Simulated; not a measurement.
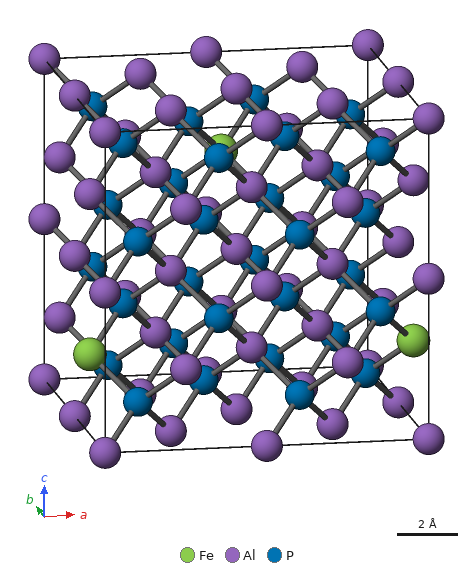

Starting structure of a defect cell of composition Al$_{15}$FeP$_{16}$. Style: ball-and-stick. Shown: the conventional cell (2 times the calculation's cell), slightly off an axis. Lengths and directions refer to the drawn axes.

Case: Fe on a Al site (a), charge +0, atoms relaxed at the host's cell.

Level of theory: DFT PBE, scalar-relativistic, plane waves, PAW.

Input
```yaml
crystal:
  lattice:
    - [-5.5073398843, 5.5073398843, -5.5073398843]
    - [5.5073398843, -5.5073398843, -5.5073398843]
    - [-5.5073398843, -5.5073398843, 5.5073398843]
  atoms:
    - { symbol: Fe, position: [0.5, 0.25, 0.25], spin: 4.0 }
    - { symbol: Al, position: [0.25, 0.25, 0.5] }
    - { symbol: Al, position: [0.0, 0.25, 0.75] }
    - { symbol: Al, position: [0.75, 0.0, 0.25] }
    - { symbol: Al, position: [0.75, 0.25, 0.0] }
    - { symbol: Al, position: [0.5, 0.0, 0.5] }
    - { symbol: Al, position: [0.25, 0.0, 0.75] }
    - { symbol: Al, position: [0.0, 0.75, 0.25] }
    - { symbol: Al, position: [1.0, 1.0, 1.0] }
    - { symbol: Al, position: [0.75, 0.75, 0.5] }
    - { symbol: Al, position: [0.5, 0.75, 0.75] }
    - { symbol: Al, position: [0.25, 0.5, 0.25] }
    - { symbol: Al, position: [0.25, 0.75, 0.0] }
    - { symbol: Al, position: [0.0, 0.5, 0.5] }
    - { symbol: Al, position: [0.75, 0.5, 0.75] }
    - { symbol: Al, position: [0.5, 0.5, 0.0] }
    - { symbol: P, position: [0.5, 0.0, 0.25] }
    - { symbol: P, position: [0.25, 0.0, 0.5] }
    - { symbol: P, position: [0.0, 0.0, 0.75] }
    - { symbol: P, position: [0.75, 0.75, 0.25] }
    - { symbol: P, position: [0.75, 0.0, 0.0] }
    - { symbol: P, position: [0.5, 0.75, 0.5] }
    - { symbol: P, position: [0.25, 0.75, 0.75] }
    - { symbol: P, position: [0.0, 0.5, 0.25] }
    - { symbol: P, position: [0.0, 0.75, 0.0] }
    - { symbol: P, position: [0.75, 0.5, 0.5] }
    - { symbol: P, position: [0.5, 0.5, 0.75] }
    - { symbol: P, position: [0.25, 0.25, 0.25] }
    - { symbol: P, position: [0.25, 0.5, 0.0] }
    - { symbol: P, position: [0.0, 0.25, 0.5] }
    - { symbol: P, position: [0.75, 0.25, 0.75] }
    - { symbol: P, position: [0.5, 0.25, 0.0] }
  host:
    lattice:
      - [0.0, 2.7536699422, 2.7536699422]
      - [2.7536699422, 0.0, 2.7536699422]
      - [2.7536699422, 2.7536699422, 0.0]
    atoms:
      - { symbol: Al, position: [0.0, 0.0, 0.0] }
      - { symbol: P, position: [0.75, 0.75, 0.75] }
basis:
  ecutwfc: 420
  xc_grid: 2
kpoints:
  mp_grid: { grid: [2, 2, 2], shift: [0.5, 0.5, 0.5] }
hamiltonian:
  xc: pbe
scf:
  occupations: { method: gaussian, width: 0.01 }
output:
  forces: true
  stress: false
  eigenvalues: true
  populations: true
  charged_corrections:
    defect_position: [0.5, 0.25, 0.25]
    epsilon: [[10.3826, 0.0, 0.0], [0.0, 10.3826, 0.0], [0.0, 0.0, 10.3826]]
  write_density: true
  write_potential: true
  elf: true
  volumetric_format: npy
magnetization:
  spin_polarized: true
relax:
  adjacent_minimum: "off"
  f_tol: 0.025
  max_steps: 45
```

Command:
```bash
dft run input.yaml --threads 4 --pin off --max-ram 6144MiB --backend cpu --events-out ev --progress --plain --runs-dir out
```

> What does the optimiser find from here?

Over 2 geometry steps the energy falls by 25.9 meV per cell of the calculation. The largest force component goes from 0.19 to 0.0015 eV/Å. The largest moves, 0.039 Å, are those of P17, P26, P28 and P32. P28 goes along [−1 1 1]. Largest moves by element: P 0.039 Å, Al 0.008 Å. Fe stays in place. The cell doesn't change. Some distances before and after: Fe1–P17 2.385 → 2.346 Å, Al10–P19 2.385 → 2.390 Å. The run took 60 s on 4 threads of Arm Neoverse V1 (shared host), peak memory 1.6 GiB.

History of the run:

```json
{"step": "0", "E − E(0), meV/atom": "0.00", "largest force component, eV/Å": "0.1894"}
{"step": "1", "E − E(0), meV/atom": "-0.71", "largest force component, eV/Å": "0.0711"}
{"step": "2", "E − E(0), meV/atom": "-0.81", "largest force component, eV/Å": "0.0015"}
```
